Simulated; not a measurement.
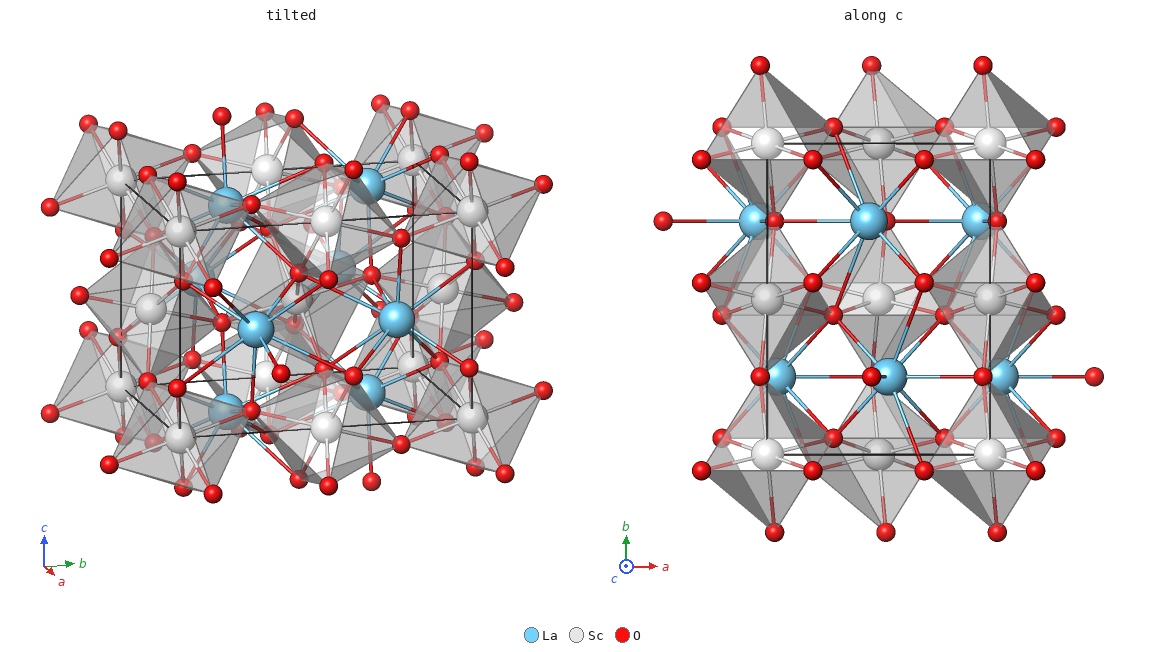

Polyhedral drawing of the structure, looking slightly off an axis and along the c axis. The lines enclose the conventional unit cell; boundary atoms appear with their images. Some neighbours outside the box are added.

LaScO₃, space group Pnma (No. 62), a = 5.796 Å, b = 8.096 Å, c = 5.678 Å, α = 90.00°, β = 90.00°, γ = 90.00°. The structure was taken from a structure listed in the Materials Project. Earlier steps of the study may have refined or changed the cell and positions. It went into a calculation with the program.

This one geometry was computed with an electronic-structure code (DFT, plane waves, PAW) at five levels of theory: PBE, PBE with spin-orbit coupling, HSE06, PBE0 and r2SCAN. It was relaxed beforehand with r2SCAN.

Q: Which level gives the highest pressure at this volume, and what does that say about its equilibrium volume?

A: Highest: PBE (2.4 GPa) and PBE with spin-orbit coupling (2.4 GPa), which points to the largest equilibrium volume. Lowest, with the smallest volume: HSE06 (-1.1 GPa) and PBE0 (-1.1 GPa). Levels within 0.5 GPa of each other can't be told apart.

Q: How does the band gap change with the level of theory?

A: PBE with spin-orbit coupling: a gap of 3.92 eV, direct; PBE: a gap of 3.93 eV, direct; r2SCAN: a gap of 4.50 eV, direct; HSE06: a gap of 5.85 eV, direct; PBE0: a gap of 6.61 eV, direct.

Q: Collect the results in a table.

A:
| level | cutoff (eV) | k-mesh of the run's cell | gap (eV) | pressure (GPa) |
| --- | --- | --- | --- | --- |
| PBE | 420 | 4×4×4 | 3.93 | 2.4 |
| PBE with spin-orbit coupling | 420 | 4×4×4 | 3.92 | 2.4 |
| HSE06 | 420 | 4×2×4 | 5.85 | -1.1 |
| PBE0 | 420 | 4×2×4 | 6.61 | -1.1 |
| r2SCAN | 500 | 4×4×4 | 4.50 | 0.0 |

Gaps are taken on the k-mesh, the band path or extra points of each run.

Timing: 5 timed runs behind this (inputs of 20 atoms) needed 14 s to 2.8 min of wall time each (median 28 s), on one NVIDIA H100 GPU, with 4 threads of AMD EPYC 7R13 (Zen 3). For example: r2SCAN single point, 22 s; PBE band structure, 28 s; PBE0 single point, 2.3 min; HSE06 single point, 2.8 min. Each time covers all that its run computed. The hosts were shared with other jobs. The program was a development build.
